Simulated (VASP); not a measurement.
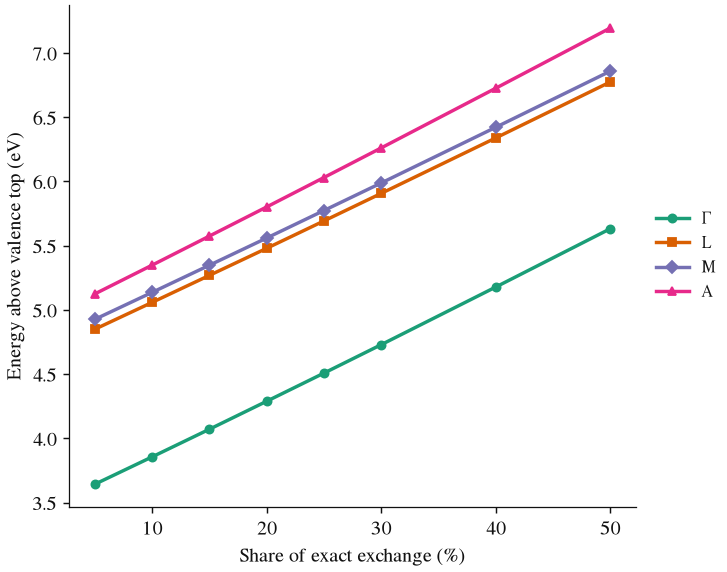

Lowest conduction level at each named k point, counted from the valence-band top at Γ.

System: wurtzite MgS, space group P6_3mc (No. 186), 4 atoms in the cell; a = 4.035 Å, c = 6.432 Å (hexagonal axes). The share of short-range exact exchange is varied in a hybrid of HSE form (ω = 0.2 Å⁻¹). Level of theory: VASP PAW PBE potentials, release 64 (S, Mg), no spin polarisation, no spin-orbit coupling, 4×4×2 k mesh, 520 eV cutoff; code VASP.

Question: How does each level move from 5 % to 50 %?

Answer: Γ rises by 1.99 eV, L rises by 1.92 eV, M rises by 1.93 eV and A rises by 2.07 eV.

Question: How fast do the levels move with the share?

Answer: Straight lines have slopes of +0.44 at Γ, +0.43 at L, +0.43 at M and +0.46 at A (eV for each 10 % of exact exchange).

Question: Which of these conduction levels is lowest, and does that change?

Answer: The lowest is the one at Γ, over the whole range, so among these points the gap stays direct.

The values:
```csv
exact exchange,Γ (eV),L (eV),M (eV),A (eV)
5 %,3.64,4.85,4.93,5.12
10 %,3.86,5.06,5.14,5.35
15 %,4.07,5.27,5.35,5.57
20 %,4.29,5.48,5.56,5.80
25 %,4.51,5.69,5.77,6.03
30 %,4.73,5.91,5.99,6.26
40 %,5.18,6.34,6.42,6.73
50 %,5.63,6.77,6.86,7.19
```

The k mesh is coarse, so the values aren't converged, least of all with exact exchange. The PAW data sets were made with another functional. The usual form of MgS is rocksalt. So large a share of exact exchange usually overstates gaps.

Run times: 8 timed runs behind this (inputs of 4 atoms) took 79 to 94 s of wall time each (median 84 s), on one MPI rank of Intel Xeon Platinum 8488C (Sapphire Rapids). Launch command: `mpirun -np 1 vasp_std > vasp.out`. The hosts were shared with other jobs.
